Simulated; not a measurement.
# Run report: PtSeS, single-point calculation

- system: PtSeS (P3m1, 3 atoms in the cell)
- method: DFT, r2SCAN, plane waves, PAW, no spin polarisation

The structure derives from a Materials Project entry. The geometry comes from this level: r2scan-rvv10.

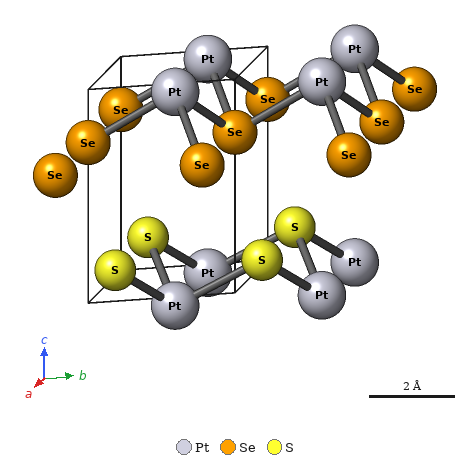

Figure 1. The input geometry (ball-and-stick view of the cell of the calculation, repeated 2 × 2 × 1, seen slightly off an axis).

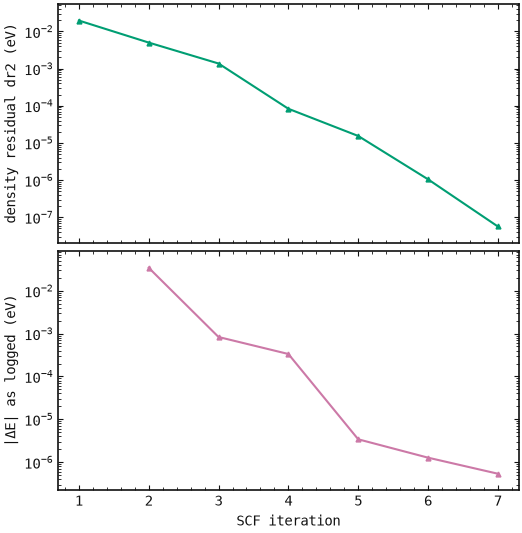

Figure 2. Convergence of the self-consistent field: density residual dr2 and size of the energy change against the SCF iteration. The residual falls at every step.

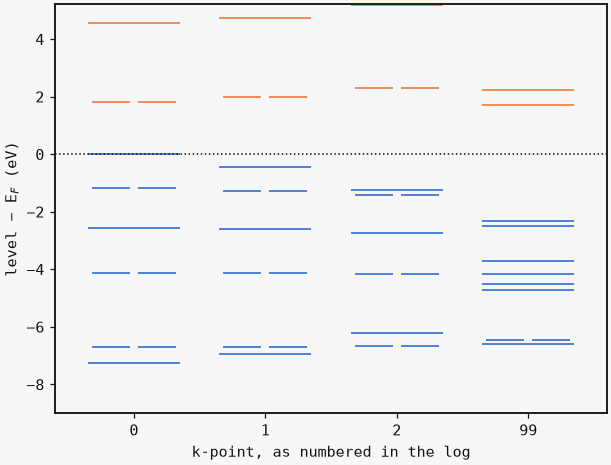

Figure 3. Kohn–Sham levels near the Fermi level (dotted) at the few k-points that the log prints; levels within 0.02 eV of each other stand side by side. Among these points the highest filled and lowest empty levels are 1.70 eV apart; the gap on the full mesh, 0.29 eV, has an edge at a point that isn't printed.

The input that produced these results follows, with the program's output.

### The input
```yaml
crystal:
  lattice:
    - [3.6419183221, 0.0, 0.0]
    - [-1.820959161, 3.1539937855, 0.0]
    - [0.0, 0.0, 5.1721004565]
  atoms:
    - { symbol: Pt, position: [0.3333333333, 0.6666666667, 0.0079363733] }
    - { symbol: Se, position: [0.0, 0.0, 0.7517038729] }
    - { symbol: S, position: [0.6666666667, 0.3333333333, 0.2403597539] }
kpoints:
  mp_grid: { grid: [12, 12, 6] }
  band_path:
    path:
      - [0.0, 0.0, 0.0]
      - [0.5, 0.0, 0.0]
      - [0.3333333333, 0.3333333333, 0.0]
      - [0.0, 0.0, 0.5]
      - [0.5, 0.0, 0.5]
      - [0.3333333333, 0.3333333333, 0.5]
      - [0.0, 0.283854, 0.295573]
      - [0.0, 0.25, 0.3333333333]
    npoints: 1
hamiltonian:
  xc: r2scan
scf:
  occupations: { method: fixed }
  n_extra_bands: 4
output:
  forces: true
  stress: true
  eigenvalues: true
```

Launched with:
```bash
dft run input.yaml --threads 2 --pin off --max-ram 2764MiB --backend cpu --events-out ev --progress --plain --runs-dir out
```

### Log
```
scf.n_extra_bands = 4 over 20 filled bands (N_el = 40.0): the run solves 24 bands
Engine: dft, aarch64-unknown-linux-gnu
Pseudopotentials: kind: paw
Pseudopotential: Pt, paw, valence charge 18, recommended cutoff 500 eV (meta_gga), Pt.paw
Pseudopotential: Se, paw, valence charge 16, recommended cutoff 500 eV (meta_gga), Se.paw
Pseudopotential: S, paw, valence charge 6, recommended cutoff 500 eV (meta_gga), S.paw
Functional definition: r2SCAN
  parameter k0 = 0.174
  parameter k1 = 0.065
  parameter a1 = 4.9479
  exchange = r2scan_x(k0 = k0, k1 = k1, a1 = a1)
  correlation = r2scan_c
Crystal: 3 atoms, lattice volume = 59.410 Å³
Basis set: ecut = 500 eV, 1531 PW (Γ), exchange–correlation on 108×108×160 points (64 copies of the dense FFT grid, shifted against one another)
Bands: 24, of which v1, the nominal top of the filled ones, is band 20 counted from 1 (19 counted from 0)
Symmetry: 6 space group operations
Space group: P3m1 (ITA 156), of the structure as read, at distance tolerance 3.9e-5 Å
k-points: 100 of 864 (time reversal used)
Non-local potential: Pt, projectors of the file, l = 0: 3, l = 1: 2, l = 2: 2, l = 3: 1
Non-local potential: Se, projectors of the file, l = 0: 2, l = 1: 2, l = 2: 3, l = 3: 1
Non-local potential: S, projectors of the file, l = 0: 2, l = 1: 2, l = 2: 2
PAW form: soft (Blöchl's): semilocal exchange-correlation on the pseudo side does not see the compensation charge
PAW frozen core: Pt, regenerated for the run's functional (the file was generated under x = pbe(κ = 0.804, μ = 0.2195149727645171), c = pbe(β = 0.06672455060314922))
PAW frozen core: Se, regenerated for the run's functional (the file was generated under x = pbe(κ = 0.804, μ = 0.2195149727645171), c = pbe(β = 0.06672455060314922))
PAW frozen core: S, regenerated for the run's functional (the file was generated under x = pbe(κ = 0.804, μ = 0.2195149727645171), c = pbe(β = 0.06672455060314922))
PAW one-centre angular grid: Pt, 590 points (default); XC on 160 Gauss nodes
PAW one-centre angular grid: Se, 590 points (default); XC on 160 Gauss nodes
PAW one-centre angular grid: S, 302 points (default); XC on 160 Gauss nodes
Initial density: superposition of atomic densities (neutral atoms: chi_scale 0, normalization atom), corrected by the library's trained network
Initial wavefunctions: pseudopotential atomic-orbital guess
Functional: x = r2scan, c = r2scan; τ floored in thin density (d = 2e-4 eV/Å³)
SCF iter   1: F=—  HF=-18921.995493 eV  |F-HF|=—  |Δ(HF+E_count)|=         —  Δρ=7.33e-3  dr2=1.96e-2  dr2_τ=6.85e-2  ethr=1.77e-3  ⟨swp⟩=4.9  Hψ=9300  notcnv=0  defer=200
preconditioner: auto → Resta (q_TF=auto, 2.554 Å⁻¹)  ε∞=6.2  [insulator: Δε(μ)=0.229 eV  Ē_g=9.897 eV  n_scr=22 (ndim 8)  ℏωp=22.6 eV  f_vac=0.030  ε∞_Penn≈6.2]
SCF iter   2: F=—  HF=-18922.029868 eV  |F-HF|=—  |Δ(HF+E_count)|=   3.44e-2  Δρ=4.61e-3  dr2=5.01e-3  dr2_τ=9.64e-4  ethr=4.89e-5  ⟨swp⟩=2.0  Hψ=4500  notcnv=0  defer=200
SCF iter   3: F=—  HF=-18922.030701 eV  |F-HF|=—  |Δ(HF+E_count)|=   8.33e-4  Δρ=2.25e-3  dr2=1.37e-3  dr2_τ=8.22e-5  ethr=1.25e-5  ⟨swp⟩=2.0  Hψ=2600  notcnv=0  defer=200
SCF iter   4: F=—  HF=-18922.031036 eV  |F-HF|=—  |Δ(HF+E_count)|=   3.34e-4  Δρ=3.12e-4  dr2=8.30e-5  dr2_τ=8.79e-6  ethr=3.43e-6  ⟨swp⟩=2.5  Hψ=3740  notcnv=0  defer=200
SCF iter   5: F=—  HF=-18922.031032 eV  |F-HF|=—  |Δ(HF+E_count)|=   3.41e-6  Δρ=1.81e-4  dr2=1.54e-5  dr2_τ=1.19e-6  ethr=2.08e-7  ⟨swp⟩=2.0  Hψ=4000  notcnv=0  defer=13
SCF iter   6: F=—  HF=-18922.031034 eV  |F-HF|=—  |Δ(HF+E_count)|=   1.27e-6  Δρ=4.26e-5  dr2=1.05e-6  dr2_τ=7.53e-8  ethr=3.84e-8  ⟨swp⟩=2.1  Hψ=3888  notcnv=0  defer=42
SCF iter   7: F=-18922.031034 eV  HF=-18922.031034 eV  |F-HF|=1.26e-8  |Δ(HF+E_count)|=   5.36e-7  Δρ=8.46e-6  dr2=5.65e-8  dr2_τ=2.74e-9  ethr=2.50e-10  ⟨swp⟩=6.0  Hψ=12916  notcnv=0
SCF 1 converged in 7 iterations: F = -18922.031034 eV  dr2 = 5.65e-8
  greatest PAW one-centre occupation: 1.000 electrons in one spin orbital (limit 2), on the Pt atom at site 0 (counted from 0), in its partial waves of l = 0
NSCF: frozen V_eff on 8 k-points
SCF converged after 7 iterations
Free energy (F): -18922.031034 eV
Harris-Foulkes:  -18922.031034 eV  (|F-HF|=1.26e-8)
Internal energy: -18922.031034 eV  (E = F + TS)
E sigma→0 (E₀):  -18922.031034 eV
Fermi energy:    11.590233 eV
--- Per-component energies (eV) ---
  E_band       = -698.384176
  E_kinetic    = 861.878777
  E_local      = -5281.950044  (includes V_loc(G=0)·N_el)
  E_nonlocal   = -365.552148
  E_hartree    = 2345.255049
  E_xc         = -440.147016
  E_vxc        = -537.953353  (∫ρ·V_xc dr)
  E_paw        = -12014.438292  (= ΣΔE_a)
  E_vpaw       = -96.534784  (= ΣTr[D̂ρ^β])
  E_aug_tail   = -0.000051  (compensation charges beyond the density's cutoff)
  E_vtau       = 31.221414  (kinetic-family band-sum trace: ∫τ·v_τ [+ j·A + Jᵃ·Aᵃ] dr)
  E_ewald      = -4024.971278
  E_core_change = -2.106031  (= ΣΔE_core)
  E_smearing   = -0.000000  (= −TS)
  E_closure    = 0.000000  (closes the sum)
  Σ components = -18922.031034   (vs F -18922.031034, Δ=0.00e0)
--- Forces (eV/Å), atoms counted from 1 ---
  atom   1  Pt    -0.00000000    -0.00000000     0.00040050
  atom   2  Se     0.00000000     0.00000000     0.04021719
  atom   3  S     -0.00000000     0.00000000    -0.04054464
  max |Σ_I F_I| component: 7.30e-5 eV/Å
--- Stress (GPa, compression-positive) ---
        1.283397      -0.000000      -0.000000
       -0.000000       1.283397      -0.000000
       -0.000000      -0.000000       1.354560
  P = ⅓ Tr σ = 1.3071 GPa (13.071 kbar)
--- Band table (eV; the first three rows and the last of 100) ---
  k-point 0: bands = ["-90.1161", "-43.7277", "-43.7277", "-43.6488", "-37.7357", "-37.7357", "-37.7046", "-37.7046", "-37.6910", "-4.4358", "-1.6486", "4.3341", "4.8857", "4.8857", "7.4480", "7.4480", "9.0215", "10.3960", "10.3960", "11.5902", "13.4112", "13.4112", "16.1326", "16.8475"]
  k-point 1: bands = ["-90.1161", "-43.7277", "-43.7277", "-43.6488", "-37.7357", "-37.7357", "-37.7046", "-37.7046", "-37.6910", "-4.3504", "-1.8546", "4.6540", "4.8944", "4.8944", "7.4420", "7.4420", "8.9891", "10.3143", "10.3143", "11.1389", "13.5654", "13.5654", "16.3209", "17.3180"]
  k-point 2: bands = ["-90.1161", "-43.7277", "-43.7277", "-43.6488", "-37.7357", "-37.7357", "-37.7046", "-37.7046", "-37.6910", "-4.1393", "-2.2823", "4.9120", "4.9120", "5.3669", "7.4305", "7.4305", "8.8398", "10.1641", "10.1641", "10.3391", "13.8768", "13.8768", "16.7908", "18.1758"]
  k-point 99: bands = ["-90.1157", "-43.7396", "-43.7386", "-43.6469", "-37.7357", "-37.7351", "-37.7050", "-37.7041", "-37.6904", "-2.4394", "-2.2188", "4.9810", "5.1217", "5.1240", "6.8731", "7.0910", "7.4259", "7.8882", "9.0880", "9.2513", "13.2937", "13.8069", "18.3822", "19.4595"]
```

### File bands.tsv
```
# k_distance	band_0	band_1	band_2	band_3	band_4	band_5	band_6	band_7	band_8	band_9	band_10	band_11	band_12	band_13	band_14	band_15	band_16	band_17	band_18	band_19	band_20	band_21	band_22	band_23
# fermi_ev = 11.590233
# lock_threshold_ev = 1e-6
# [0, 0, 0] at k_distance = 0.000000
# [0.5, 0, 0] at k_distance = 0.996068
# [0.3333333333, 0.3333333333, 0] at k_distance = 1.571148
# [0, 0, 0.5] at k_distance = 2.871847
# [0.5, 0, 0.5] at k_distance = 3.867915
# [0.3333333333, 0.3333333333, 0.5] at k_distance = 4.442995
# [0, 0.283854, 0.295573] at k_distance = 5.203128
# [0, 0.25, 0.3333333333] at k_distance = 5.284691
# levels_relative_to = fermi_ev
# free_energy_ev = -18922.031034
# largest_residual_norms_ev = 1.375e-3 2.049e-3 2.421e-3 1.957e-3 4.298e-4 4.614e-4 4.212e-4 4.638e-4 3.777e-4 6.683e-4 1.004e-3 1.694e-3 1.563e-3 1.771e-3 1.767e-3 1.576e-3 1.449e-3 1.396e-3 1.722e-3 1.815e-3 1.646e-3 7.862e-4 9.181e-4 1.348e-3
0.000000	-101.706315	-55.317916	-55.317916	-55.238995	-49.325966	-49.325966	-49.294844	-49.294844	-49.281191	-16.026032	-13.238836	-7.256173	-6.704551	-6.704551	-4.142271	-4.142271	-2.568725	-1.194240	-1.194240	0.000000	1.820921	1.820921	4.542339	5.257302
0.996068	-101.705988	-55.333962	-55.322138	-55.237280	-49.326109	-49.325220	-49.295119	-49.294452	-49.280735	-14.191012	-13.940489	-7.541038	-6.060662	-5.476085	-4.463195	-3.653393	-3.606245	-3.388591	-3.386231	-2.871261	1.126875	2.390620	5.245832	6.485844
1.571148	-101.705947	-55.329844	-55.328812	-55.237067	-49.325897	-49.325357	-49.295190	-49.294362	-49.280685	-14.044347	-13.825658	-6.940336	-6.334227	-6.296223	-4.849690	-4.812312	-3.902970	-2.904549	-1.911754	-1.716258	0.286870	0.563391	4.769196	8.241728
2.871847	-101.706315	-55.317907	-55.317907	-55.239008	-49.325967	-49.325967	-49.294844	-49.294844	-49.281189	-15.588215	-14.112354	-6.669336	-6.669336	-5.787744	-4.165250	-4.165250	-2.936664	-1.591007	-1.495996	-1.495996	2.446868	2.446868	5.514212	6.986633
3.867915	-101.705988	-55.333964	-55.322134	-55.237294	-49.326109	-49.325220	-49.295122	-49.294451	-49.280732	-14.294875	-13.744280	-7.797327	-6.207640	-5.739165	-5.122415	-3.588658	-3.576930	-3.198874	-2.918711	-1.604848	1.388478	1.905634	4.876429	5.433508
4.442995	-101.705948	-55.329852	-55.328819	-55.237090	-49.325897	-49.325357	-49.295194	-49.294360	-49.280681	-14.029592	-13.809034	-6.609245	-6.468501	-6.466197	-4.717178	-4.499275	-4.164355	-3.702036	-2.502207	-2.338919	1.703436	2.216694	6.791968	7.869312
5.203128	-101.706117	-55.327635	-55.320472	-55.237968	-49.326055	-49.325516	-49.295014	-49.294605	-49.280912	-14.973764	-13.763440	-7.034723	-6.300571	-6.048466	-5.145493	-4.368815	-3.506259	-1.785773	-1.614403	-0.524799	0.242357	1.325192	4.722405	6.484950
5.284691	-101.706151	-55.325937	-55.320029	-55.238148	-49.326040	-49.325595	-49.294985	-49.294646	-49.280960	-15.079180	-13.839213	-7.000058	-6.355292	-5.858306	-5.159501	-4.404241	-3.432495	-1.622655	-1.406794	-0.526944	0.363329	1.283530	4.853446	6.704708
```

### Key numbers

| quantity | value |
| --- | --- |
| outcome | converged |
| space group (tolerance 0.01 Å) | P3m1 (156) |
| electrons treated | 40 |
| free energy | −18922.0310 eV |
| Fermi energy | 11.590 eV |
| gap on the k-point mesh | 0.29 eV |
| pressure | 1.31 GPa |
| largest force (length of the vector) | 0.041 eV/Å |
| hardware | 2 threads of Arm Neoverse V1, 24 GiB of memory available, shared host |
| wall time | 17 s (CPU time 34 s) |
| peak memory | 0.56 GiB |

### Remarks

Spin–orbit coupling is left out, which matters for Pt.
